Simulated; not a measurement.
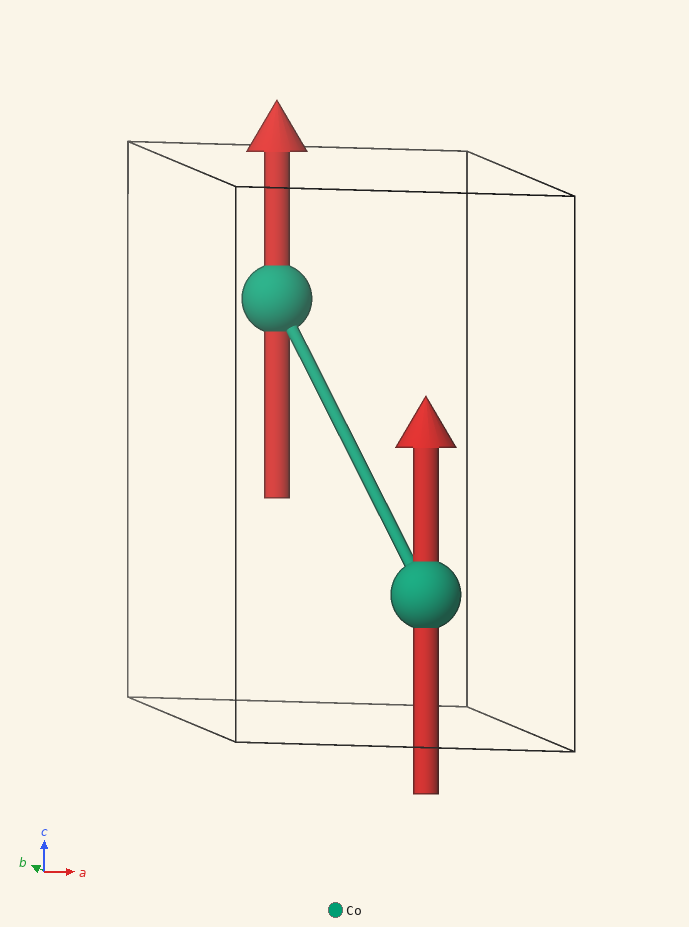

The crystal in a ball-and-stick representation, seen slightly off an axis. The simulation cell is outlined; an atom on or near a face, edge or corner is repeated at each equivalent position. Arrows are the site magnetic moments above 0.25 μB; longer means larger, and red and blue are up and down (without spin-orbit coupling the axis itself is arbitrary).

This is the state reached for Co. Method used: DFT PBE, scalar-relativistic, plane waves, PAW. It ran with 420 eV cutoff, k-mesh 18×18×10, Gaussian smearing of 0.1 eV, collinear spins.

Describe the spin arrangement.

Ferromagnetic (within this cell). Site moments: 2 Co +1.7 μB. The net spin moment of the whole cell is 3.3 μB.

The structure was taken from a structure listed in the Materials Project. The cell was then strained or its atoms displaced on purpose. It was relaxed at fixed volume with DFT PBE, scalar-relativistic, plane waves, PAW.

At this level of theory the cell isn't at rest (stretched, at -11 GPa), so its distances can differ from those at equilibrium, the more so the softer the solid, and its magnetic state may change on relaxation.

Cost: the PBE fixed-volume relaxation behind this (2 atoms in its input) took 35 s (wall time) on one thread of Arm Neoverse V1, with a peak memory of 0.46 GiB. Launch command: `dft run input.yaml --threads 1 --pin off --max-ram 2560MiB --backend cpu --events-out ev --progress --plain --runs-dir out`. The host was shared, and the program was a development build.
